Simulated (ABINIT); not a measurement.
## SnO₂: single-point calculation

The run: single-point calculation of SnO₂ (6 atoms in the cell). Method and program: Kohn-Sham DFT of a periodic cell, PBEsol, JTH PAW PBE v2.0, no spin polarisation (ABINIT 10.8.3).

The structure derives from an entry of the Crystallography Open Database.

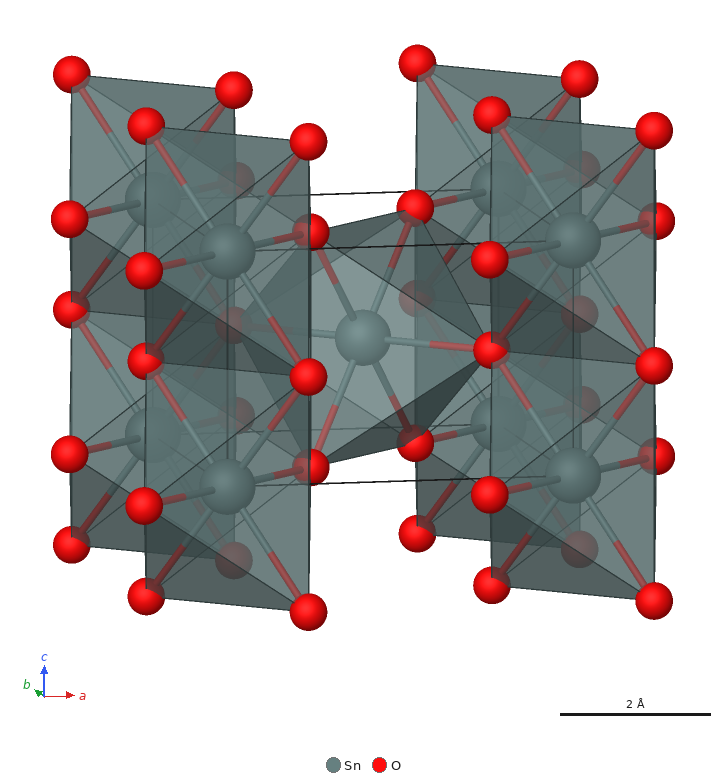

Figure 1. The structure (polyhedral view of the cell of the calculation, seen slightly off an axis; polyhedra are completed across the faces of the cell).

**Input file**
```
# Pseudopotentials
pp_dirpath "./"
pseudos "Sn.GGA_PBE-JTH.xml, O.GGA_PBE-JTH.xml"

# Structure
acell 3*1.0
rprim
     8.9535223785     0.0000000000     0.0000000000
     0.0000000000     8.9535223785     0.0000000000
     0.0000000000     0.0000000000     6.0216122961
ntypat 2
znucl 50 8
natom 6
typat 1 1 2 2 2 2
xcart
     2.3690000000     2.3690000000     1.5932500000
     0.0000000000     0.0000000000     0.0000000000
     3.8240398000     0.9139602000     1.5932500000
     3.2829602000     3.2829602000     0.0000000000
     0.9139602000     3.8240398000     1.5932500000
     1.4550398000     1.4550398000     0.0000000000 Angstrom

# Plane-wave basis
ecut 23.0
pawecutdg 45.0

# k points
kptopt 1
ngkpt 2 2 3
nshiftk 1
shiftk 0.0 0.0 0.0

# Exchange and correlation
ixc -116133

# Bands and occupations
nband 32
occopt 3
tsmear 0.05 eV

# SCF cycle
nstep 100
tolvrs 1.0e-9

# Output
iomode 3
prtwf 0
prteig 0
prtebands 0
prtden 1
prtvha 1
prtvclmb 1
prtpot 1
```

Machine: 1 thread of Arm Neoverse V1, 24 GiB of memory available, shared host.

Launched with:
```bash
abinit run.abi > log 2>&1
```

**Log**
```
.Version 10.8.3 of ABINIT
 Symmetries : space group P4_2/m n m (#136); Bravais tP (primitive tetrag.)
================================================================================
 Values of the parameters that define the memory need of the present run
     intxc =       0    ionmov =       0      iscf =      17    lmnmax =      18
     lnmax =       6     mgfft =      40  mpssoang =       3    mqgrid =    3001
     natom =       6  nloc_mem =       2    nspden =       1   nspinor =       1
    nsppol =       1      nsym =      16    n1xccc =       1    ntypat =       2
    occopt =       3   xclevel =       2
       mpw =        2556          nfft =       43200          nkpt =           6
 PAW method is used; the additional fine FFT grid is defined by:
   mgfftf=        60    nfftf =    144000
================================================================================
================================================================================

--------------------------------------------------------------------------------
------------- Echo of variables that govern the present computation ------------
--------------------------------------------------------------------------------
 -outvars: echo values of preprocessed input variables --------
            acell      1.0000000000E+00  1.0000000000E+00  1.0000000000E+00 Bohr
              amu      1.18710000E+02  1.59994000E+01
             ecut      2.30000000E+01 Hartree
              ixc     -116133
         kptrlatt        2    0    0      0    2    0      0    0    3
          kptrlen      1.79070448E+01
            natom           6
            nband          32
            ngfft          40      40      27
          ngfftdg          60      60      40
             nkpt           6
            nstep         100
             nsym          16
           ntypat           2
           occopt           3
        pawecutdg      4.50000000E+01 Hartree
         pawxcdev           0
        prtebands           0
           prteig           0
           prtpot           1
         prtvclmb           1
           prtvha           1
            prtwf           0
            rprim      8.9535223785E+00  0.0000000000E+00  0.0000000000E+00
                       0.0000000000E+00  8.9535223785E+00  0.0000000000E+00
                       0.0000000000E+00  0.0000000000E+00  6.0216122961E+00
          spgroup         136
           tolvrs      1.00000000E-09
           tsmear      1.83746611E-03 Hartree
            typat      1  1  2  2  2  2
           useylm           1
           xangst      2.3689999992E+00  2.3689999992E+00  1.5932499995E+00
                       8.0052254493E-10  8.0052254493E-10  5.4308794141E-10
                       3.8240397984E+00  9.1396020000E-01  1.5932499995E+00
                       3.2829601984E+00  3.2829601984E+00  5.4308794141E-10
                       9.1396020000E-01  3.8240397984E+00  1.5932499995E+00
                       1.4550398000E+00  1.4550398000E+00  5.4308794141E-10
            xcart      4.4767611908E+00  4.4767611908E+00  3.0108061491E+00
                       1.5127683675E-09  1.5127683675E-09  1.0262874716E-09
                       7.2263879135E+00  1.7271344680E+00  3.0108061491E+00
                       6.2038956572E+00  6.2038956572E+00  1.0262874716E-09
                       1.7271344680E+00  7.2263879135E+00  3.0108061491E+00
                       2.7496267243E+00  2.7496267243E+00  1.0262874716E-09
             xred      5.0000000017E-01  5.0000000017E-01  5.0000000017E-01
                       1.6895790322E-10  1.6895790322E-10  1.7043400025E-10
                       8.0710000021E-01  1.9290000013E-01  5.0000000017E-01
                       6.9290000013E-01  6.9290000013E-01  1.7043400025E-10
                       1.9290000013E-01  8.0710000021E-01  5.0000000017E-01
                       3.0710000021E-01  3.0710000021E-01  1.7043400025E-10
            znucl       50.00000    8.00000

================================================================================

 chkinp: Checking input parameters for consistency.

================================================================================
== DATASET  1 ==================================================================

--- !DatasetInfo
iteration_state: {dtset: 1, }
dimensions: {natom: 6, nkpt: 6, mband: 32, nsppol: 1, nspinor: 1, nspden: 1, mpw: 2556, }
cutoff_energies: {ecut:  23.0, pawecutdg:  45.0, }
electrons: {nelect:   5.20000000E+01, charge:   0.00000000E+00, occopt:   3.00000000E+00, tsmear:   1.83746611E-03, }
meta: {optdriver: 0, ionmov: 0, optcell: 0, iscf: 17, paral_kgb: 0, }
...

 Real(R)+Recip(G) space primitive vectors, cartesian coordinates (Bohr,Bohr^-1):
 R(1)=  8.9535224  0.0000000  0.0000000  G(1)=  0.1116879  0.0000000  0.0000000
 R(2)=  0.0000000  8.9535224  0.0000000  G(2)=  0.0000000  0.1116879  0.0000000
 R(3)=  0.0000000  0.0000000  6.0216123  G(3)=  0.0000000  0.0000000  0.1660685
 Unit cell volume ucvol=  4.8272594E+02 bohr^3
 Angles (23,13,12)=  9.00000000E+01  9.00000000E+01  9.00000000E+01 degrees

 Coarse grid specifications (used for wave-functions):

 getcut: wavevector=  0.0000  0.0000  0.0000  ngfft=  40  40  27
         ecut(hartree)=     23.000   => boxcut(ratio)=   2.00001

 Fine grid specifications (used for densities):

 getcut: wavevector=  0.0000  0.0000  0.0000  ngfft=  60  60  40
         ecut(hartree)=     45.000   => boxcut(ratio)=   2.19976

--- Pseudopotential description ------------------------------------------------
- pspini: atom type   1  psp file is ./Sn.GGA_PBE-JTH.xml
 Pseudopotential format is: paw10
 basis_size (lnmax)=  6 (lmn_size= 18), orbitals=   0   0   1   1   2   2
 Spheres core radius: rc_sph= 2.51086398
 Shapefunction is BESSEL type: shapef(r,l)=aa(1,l)*jl(q(1,l)*r)+aa(2,l)*jl(q(2,l)*r)
 Radius for shape functions =  1.40702157
 Compensation charge density is not taken into account in XC energy/potential

- pspini: atom type   2  psp file is ./O.GGA_PBE-JTH.xml
 Pseudopotential format is: paw10
 basis_size (lnmax)=  4 (lmn_size=  8), orbitals=   0   0   1   1
 Spheres core radius: rc_sph= 1.41465230
 Shapefunction is SIN type: shapef(r)=[sin(pi*r/rshp)/(pi*r/rshp)]**2
 Radius for shape functions =  1.20231231
 Compensation charge density is not taken into account in XC energy/potential

   3.63013204E+03                                ecore*ucvol(ha*bohr**3)
--------------------------------------------------------------------------------

================================================================================

--- !BeginCycle
iteration_state: {dtset: 1, }
solver: {iscf: 17, nstep: 100, nline: 4, wfoptalg: 10, }
tolerances: {tolvrs: 1.00E-09, }
...

     iter   Etot(hartree)      deltaE(h)  residm     nres2
 ETOT  1  -203.68827242737    -2.037E+02 3.562E-01 6.145E+01
 ETOT  2  -203.89657579689    -2.083E-01 3.778E-02 2.076E+01
 ETOT  3  -203.87534686675     2.123E-02 1.036E-02 1.660E+00
 ETOT  4  -203.87500176116     3.451E-04 8.431E-03 2.765E-02
 ETOT  5  -203.87500392681    -2.166E-06 4.221E-03 2.284E-03
 ETOT  6  -203.87501274229    -8.815E-06 1.963E-03 6.075E-05
 ETOT  7  -203.87501279682    -5.452E-08 5.945E-04 7.404E-06
 ETOT  8  -203.87501283769    -4.087E-08 5.930E-04 7.205E-07
 ETOT  9  -203.87501283782    -1.340E-10 4.197E-04 6.150E-08
 ETOT 10  -203.87501283793    -1.112E-10 6.262E-04 4.603E-09
 ETOT 11  -203.87501283793    -1.307E-12 4.109E-04 1.031E-09
 ETOT 12  -203.87501283793     5.400E-13 5.958E-04 1.749E-10

 At SCF step   12       nres2   =  1.75E-10 < tolvrs=  1.00E-09 =>converged.

 Cartesian components of stress tensor (hartree/bohr^3)
  sigma(1 1)= -9.21093547E-05  sigma(3 2)=  0.00000000E+00
  sigma(2 2)= -9.21093547E-05  sigma(3 1)=  0.00000000E+00
  sigma(3 3)= -1.66501986E-04  sigma(2 1)=  0.00000000E+00

--- !ResultsGS
iteration_state: {dtset: 1, }
comment   : Summary of ground state results
lattice_vectors:
- [  8.9535224,   0.0000000,   0.0000000, ]
- [  0.0000000,   8.9535224,   0.0000000, ]
- [  0.0000000,   0.0000000,   6.0216123, ]
lattice_lengths: [   8.95352,    8.95352,    6.02161, ]
lattice_angles: [ 90.000,  90.000,  90.000, ] # degrees, (23, 13, 12)
lattice_volume:   4.8272594E+02
convergence: {deltae:  5.400E-13, res2:  1.749E-10, residm:  5.958E-04, diffor: null, }
etotal    :  -2.03875013E+02
entropy   :   0.00000000E+00
fermie    :   2.08582599E-01
cartesian_stress_tensor: # hartree/bohr^3
- [ -9.21093547E-05,   0.00000000E+00,   0.00000000E+00, ]
- [  0.00000000E+00,  -9.21093547E-05,   0.00000000E+00, ]
- [  0.00000000E+00,   0.00000000E+00,  -1.66501986E-04, ]
pressure_GPa:   3.4395E+00
xred      :
- [  5.0000E-01,   5.0000E-01,   5.0000E-01, Sn]
- [  1.6896E-10,   1.6896E-10,   1.7043E-10, Sn]
- [  8.0710E-01,   1.9290E-01,   5.0000E-01,  O]
- [  6.9290E-01,   6.9290E-01,   1.7043E-10,  O]
- [  1.9290E-01,   8.0710E-01,   5.0000E-01,  O]
- [  3.0710E-01,   3.0710E-01,   1.7043E-10,  O]
cartesian_forces: # hartree/bohr
- [ -7.22801448E-20,  -7.22801448E-20,  -0.00000000E+00, ]
- [ -7.22801448E-20,  -7.22801448E-20,  -0.00000000E+00, ]
- [ -2.55543411E-03,   2.55543411E-03,  -0.00000000E+00, ]
- [  2.55543411E-03,   2.55543411E-03,  -0.00000000E+00, ]
- [  2.55543411E-03,  -2.55543411E-03,  -0.00000000E+00, ]
- [ -2.55543411E-03,  -2.55543411E-03,  -0.00000000E+00, ]
force_length_stats: {min:   1.02219561E-19, max:   3.61392958E-03, mean:   2.40928638E-03, }
...

 Integrated electronic density in atomic spheres:
 ------------------------------------------------
 Atom  Sphere_radius  Integrated_density
    1        2.51086         12.21859054
    2        2.51086         12.21859054
    3        1.41465          4.57747042
    4        1.41465          4.57747042
    5        1.41465          4.57747042
    6        1.41465          4.57747042

================================================================================

 ----iterations are completed or convergence reached----

 Mean square residual over all n,k,spin=   40.473E-07; max=  59.585E-05
 reduced coordinates (array xred) for    6 atoms
       0.500000000169      0.500000000169      0.500000000170
       0.000000000169      0.000000000169      0.000000000170
       0.807100000208      0.192900000130      0.500000000170
       0.692900000130      0.692900000130      0.000000000170
       0.192900000130      0.807100000208      0.500000000170
       0.307100000208      0.307100000208      0.000000000170
 rms dE/dt=  1.5253E-02; max dE/dt=  2.2880E-02; dE/dt below (all hartree)
    1       0.000000000000      0.000000000000      0.000000000000
    2       0.000000000000      0.000000000000      0.000000000000
    3       0.022880136499     -0.022880136499      0.000000000000
    4      -0.022880136499     -0.022880136499      0.000000000000
    5      -0.022880136499      0.022880136499      0.000000000000
    6       0.022880136499      0.022880136499      0.000000000000

 cartesian coordinates (angstrom) at end:
    1      2.36899999919948     2.36899999919948     1.59324999945691
    2      0.00000000080052     0.00000000080052     0.00000000054309
    3      3.82403979839896     0.91396020000000     1.59324999945691
    4      3.28296019839896     3.28296019839896     0.00000000054309
    5      0.91396020000000     3.82403979839896     1.59324999945691
    6      1.45503980000000     1.45503980000000     0.00000000054309

 cartesian forces (hartree/bohr) at end:
    1     -0.00000000000000    -0.00000000000000    -0.00000000000000
    2     -0.00000000000000    -0.00000000000000    -0.00000000000000
    3     -0.00255543411090     0.00255543411090    -0.00000000000000
    4      0.00255543411090     0.00255543411090    -0.00000000000000
    5      0.00255543411090    -0.00255543411090    -0.00000000000000
    6     -0.00255543411090    -0.00255543411090    -0.00000000000000
 frms,max,avg= 1.7036227E-03 2.5554341E-03   0.000E+00  0.000E+00  0.000E+00 h/b

 cartesian forces (eV/Angstrom) at end:
    1     -0.00000000000000    -0.00000000000000    -0.00000000000000
    2     -0.00000000000000    -0.00000000000000    -0.00000000000000
    3     -0.13140570537120     0.13140570537120    -0.00000000000000
    4      0.13140570537120     0.13140570537120    -0.00000000000000
    5      0.13140570537120    -0.13140570537120    -0.00000000000000
    6     -0.13140570537120    -0.13140570537120    -0.00000000000000
 frms,max,avg= 8.7603804E-02 1.3140571E-01   0.000E+00  0.000E+00  0.000E+00 e/A
 length scales=  1.000000000000  1.000000000000  1.000000000000 bohr
              =  0.529177210544  0.529177210544  0.529177210544 angstroms
 Fermi (or HOMO) energy (hartree) =   0.20858   Average Vxc (hartree)=  -0.41893
 Eigenvalues (hartree) for nkpt=   6  k points:
 kpt#   1, nband= 32, wtk=  0.08333, kpt=  0.0000  0.0000  0.0000 (reduced coord)
  -0.58657   -0.55853   -0.54791   -0.54666   -0.54666   -0.54383   -0.54244   -0.53911
  -0.53749   -0.53749   -0.50743   -0.43904   -0.43904   -0.37091   -0.11326    0.03551
   0.03551    0.03939    0.07142    0.11069    0.11664    0.14272    0.14272    0.15804
   0.15804    0.18719    0.22998    0.40879    0.41379    0.41379    0.56330    0.57076
      occupation numbers for kpt#   1
   2.00000    2.00000    2.00000    2.00000    2.00000    2.00000    2.00000    2.00000
   2.00000    2.00000    2.00000    2.00000    2.00000    2.00000    2.00000    2.00000
   2.00000    2.00000    2.00000    2.00000    2.00000    2.00000    2.00000    2.00000
   2.00000    1.99998    0.00002    0.00000    0.00000    0.00000    0.00000    0.00000
 prteigrs : prtvol=0 or 1, do not print more k-points.

--- !EnergyTerms
iteration_state     : {dtset: 1, }
comment             : Components of total free energy in Hartree
kinetic             :  5.43202505210695E+01
hartree             :  6.41822290742640E+01
xc                  : -2.52325546234204E+01
Ewald energy        : -1.53716967639620E+02
psp_core            :  7.52006830182254E+00
local_psp           : -1.86594994471497E+02
PAW spherical_terms :  3.56469584479337E+01
internal            : -2.03875010389448E+02
'-kT*entropy'       : -6.79255952361048E-08
total_energy        : -2.03875010457374E+02
total_energy_eV     : -5.54772165545902E+03
...

--- !EnergyTermsDC
iteration_state     : {dtset: 1, }
comment             : '"Double-counting" decomposition of free energy'
band_energy         : -1.26478832501461E+01
Ewald energy        : -1.53716967639620E+02
psp_core            :  7.52006830182254E+00
xc_dc               : -6.50676058313012E+01
PAW spherical_terms :  2.00373756492364E+01
internal            : -2.03875012770009E+02
'-kT*entropy'       : -6.79255952361048E-08
total_energy_dc     : -2.03875012837934E+02
total_energy_dc_eV  : -5.54772172023737E+03
...

--- !EnergyTermsWithPAWCore
iteration_state     : {dtset: 1, }
comment             : 'Components of total free energy, including PAW core contributions'
Total energy        : -1.26493632071306E+04
Total energy DC     : -1.26493632095112E+04
Total energy (eV)   : -3.44206707994932E+05
Total energy DC (eV): -3.44206708059711E+05
...

 Cartesian components of stress tensor (hartree/bohr^3)
  sigma(1 1)= -9.21093547E-05  sigma(3 2)=  0.00000000E+00
  sigma(2 2)= -9.21093547E-05  sigma(3 1)=  0.00000000E+00
  sigma(3 3)= -1.66501986E-04  sigma(2 1)=  0.00000000E+00

-Cartesian components of stress tensor (GPa)         [Pressure=  3.4395E+00 GPa]
- sigma(1 1)= -2.70995078E+00  sigma(3 2)=  0.00000000E+00
- sigma(2 2)= -2.70995078E+00  sigma(3 1)=  0.00000000E+00
- sigma(3 3)= -4.89865754E+00  sigma(2 1)=  0.00000000E+00

== END DATASET(S) ==============================================================
================================================================================

 -outvars: echo values of variables after computation  --------
            acell      1.0000000000E+00  1.0000000000E+00  1.0000000000E+00 Bohr
           etotal     -2.0387501284E+02
            fcart     -7.2280144832E-20 -7.2280144832E-20 -0.0000000000E+00
                      -7.2280144832E-20 -7.2280144832E-20 -0.0000000000E+00
                      -2.5554341109E-03  2.5554341109E-03 -0.0000000000E+00
                       2.5554341109E-03  2.5554341109E-03 -0.0000000000E+00
                       2.5554341109E-03 -2.5554341109E-03 -0.0000000000E+00
                      -2.5554341109E-03 -2.5554341109E-03 -0.0000000000E+00
            rprim      8.9535223785E+00  0.0000000000E+00  0.0000000000E+00
                       0.0000000000E+00  8.9535223785E+00  0.0000000000E+00
                       0.0000000000E+00  0.0000000000E+00  6.0216122961E+00
           strten     -9.2109354741E-05 -9.2109354741E-05 -1.6650198565E-04
                       0.0000000000E+00  0.0000000000E+00  0.0000000000E+00
           xangst      2.3689999992E+00  2.3689999992E+00  1.5932499995E+00
                       8.0052254493E-10  8.0052254493E-10  5.4308794141E-10
                       3.8240397984E+00  9.1396020000E-01  1.5932499995E+00
                       3.2829601984E+00  3.2829601984E+00  5.4308794141E-10
                       9.1396020000E-01  3.8240397984E+00  1.5932499995E+00
                       1.4550398000E+00  1.4550398000E+00  5.4308794141E-10
             xred      5.0000000017E-01  5.0000000017E-01  5.0000000017E-01
                       1.6895790322E-10  1.6895790322E-10  1.7043400025E-10
                       8.0710000021E-01  1.9290000013E-01  5.0000000017E-01
                       6.9290000013E-01  6.9290000013E-01  1.7043400025E-10
                       1.9290000013E-01  8.0710000021E-01  5.0000000017E-01
                       3.0710000021E-01  3.0710000021E-01  1.7043400025E-10
 Calculation completed.
```

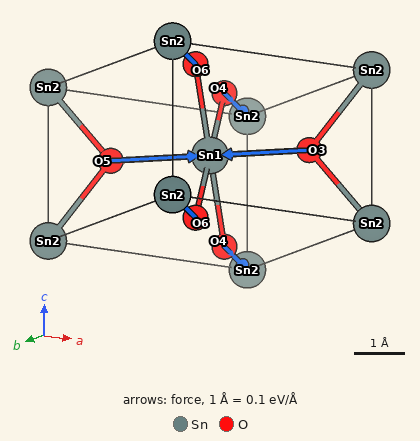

Figure 2. Forces on the atoms as blue arrows (ball-and-stick view of the cell of the calculation, seen at an oblique angle; atoms are numbered from 1 in the order of the input). The largest act on all 4 O atoms (0.19 eV/Å). 

**Results in brief**

- outcome: converged
- space group (tolerance 0.01 Å): P4₂/mnm (136)
- electrons treated: 52
- free energy: −5547.7217 eV
- Fermi energy: 5.676 eV
- gap on the k-point mesh: 1.16 eV
- pressure: 3.44 GPa
- largest force (length of the vector): 0.186 eV/Å
- wall time: 36 s
- peak memory: 0.15 GiB

**Remarks**

The k-point mesh may be coarse for a cell of this size, so the results may not be converged.
